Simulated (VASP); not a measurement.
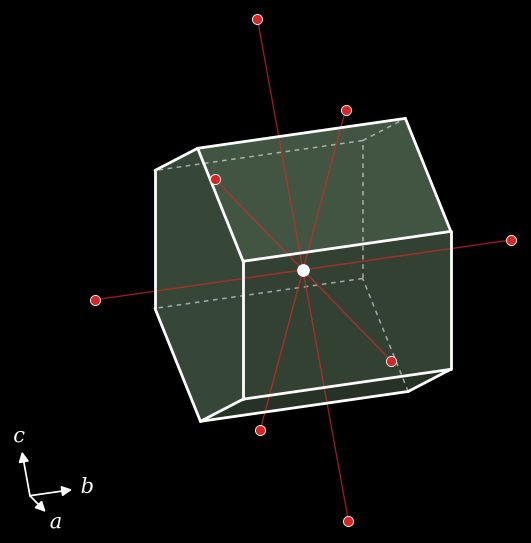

Crystal: WO2, an entry of the Crystallography Open Database, as set up for an electronic-structure calculation. The Wigner–Seitz cell of the crystal's lattice, with lines to the lattice points that define its faces. The drawing is computed from the coordinates (standard cell, symmetry found to 0.002 Å).

a = 5.563 Å, b = 4.899 Å, c = 5.664 Å, α = 90.00°, β = 120.44°, γ = 90.00°; space group No. 14, P2₁/c.

What is the cell's combinatorial type?

A hexagonal prism: 8 faces (6 with 4 edges, 2 with 6 edges), 18 edges, 12 vertices. Its volume is that of the primitive cell, 133.1 Å³.

Which lattice vectors do the faces bisect?

```json
{"example": "b", "length (Å)": "4.90", "faces": "2", "edges of each": "6", "area (Å²)": "27.2"}
{"example": "a", "length (Å)": "5.56", "faces": "2", "edges of each": "4", "area (Å²)": "16.2"}
{"example": "a + c", "length (Å)": "5.58", "faces": "2", "edges of each": "4", "area (Å²)": "16.1"}
{"example": "c", "length (Å)": "5.66", "faces": "2", "edges of each": "4", "area (Å²)": "15.3"}
```

Time and hardware: the PBE single point behind this (12 atoms in its input) took 11 min of wall time on one MPI rank of Intel Xeon Platinum 8375C (Ice Lake). Command: `mpirun -np 1 vasp_std > vasp.out`. The host was shared, so the time is rough.
